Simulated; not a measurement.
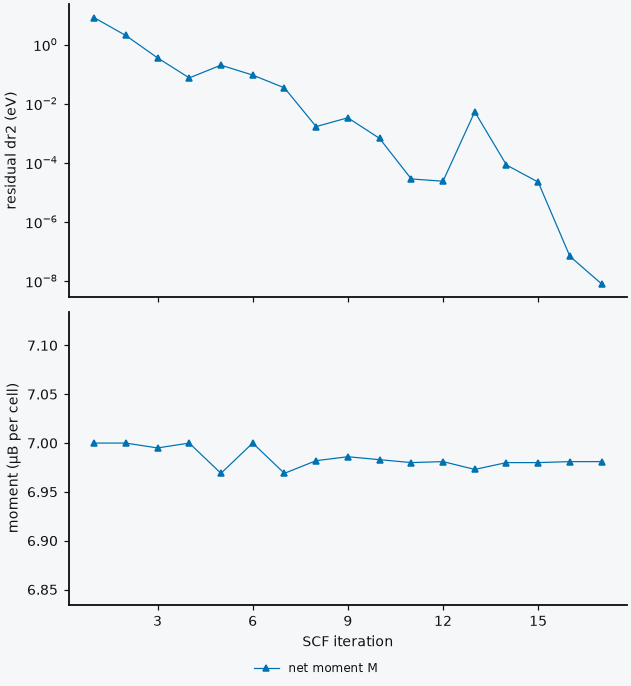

The plot shows the SCF iterations of a calculation: density residual dr2, magnetic moments. dr2 is the charge part; the magnetisation has a residual of its own.

Program: an electronic-structure code.

```
crystal:
  lattice:
    - [-3.28322193, 3.28322193, 3.86078445]
    - [3.28322193, -3.28322193, 3.86078445]
    - [3.28322193, 3.28322193, -3.86078445]
  atoms:
    - { symbol: Li, position: [0.75, 0.25, 0.5] }
    - { symbol: Li, position: [0.25, 0.75, 0.5] }
    - { symbol: Eu, position: [0.0, 0.0, 0.0], spin: 7.0 }
    - { symbol: Ge, position: [0.5, 0.5, 0.0] }
    - { symbol: S, position: [0.46722, 0.46722, 0.60724] }
    - { symbol: S, position: [0.53278, 0.14002, 0.0] }
    - { symbol: S, position: [0.85998, 0.85998, 0.39276] }
    - { symbol: S, position: [0.14002, 0.53278, 0.0] }
basis:
  ecutwfc: 420
kpoints:
  mp_grid: { grid: [4, 4, 4] }
hamiltonian:
  xc: pbesol
scf:
  occupations: { method: gaussian, width: 0.1 }
  lower_state_search: "off"
output:
  forces: true
  stress: true
  eigenvalues: true
  populations: true
  hubbard: { sites: [{ species: Eu, l: f }] }
magnetization:
  spin_polarized: true
```

Run as:
```bash
dft run input.yaml --threads 8 --pin off --max-ram 14336MiB --backend cpu --events-out ev --progress --plain --runs-dir out
```

**Did the calculation converge?**

The run converged; it took 17 iterations. The residual falls unevenly and jumps up by a factor of two or more twice on the way down, most sharply at step 13 (by a factor of about 200). The program keeps the magnetisation out of the quasi-Newton mixer until iteration 11 and then restarts the mixer with it.

**Read the residual at the first and at the last step drawn.**

It starts near 8 and ends near 8 × 10⁻⁹ eV.

**How do the moments develop?**

The net moment stays at 7.0 μB per cell.

The PBEsol single point behind this (8 atoms in its input) took 5.7 s of wall time on 8 threads of Arm Neoverse V1, with a peak memory of 0.74 GiB. The host was shared, so the time is rough. The program was a development build.
